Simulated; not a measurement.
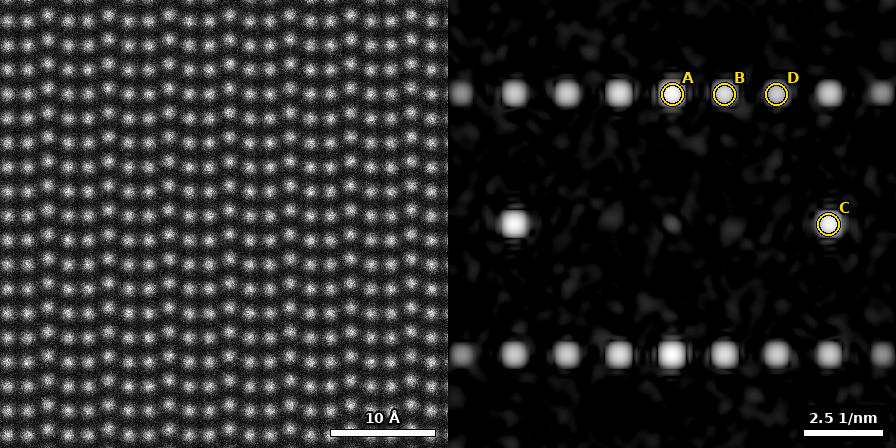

Integrated-DPC-like image of a crystal. Simulated as the projected potential of neutral atoms (B = 0.5 Å²) blurred by a 0.76 Å probe, the thin-sample limit of integrated differential phase contrast. Shot noise was added.

The right panel is the modulus of the image's Fourier transform on a logarithmic scale.

Which lattice spacings do the marked spots stand for, and what angle do A and B enclose?

Answer. A: 2.4 Å, B: 2.2 Å, C: 2.0 Å, D: 1.8 Å; A and B enclose about 22°.

The crystal is Te (P3_121, No. 152) along [210]; the spots are (1 -2 0), (1 -2 1), (003) and (1 -2 2). Structure: the geometry relaxed with the program, DFT, revPBE, plane waves (420 eV) with PAW, scalar-relativistic.

The revPBE relaxation behind this (3 atoms in its input) took 33 s (wall time) on 2 threads (processor not recorded). The program was a development build.
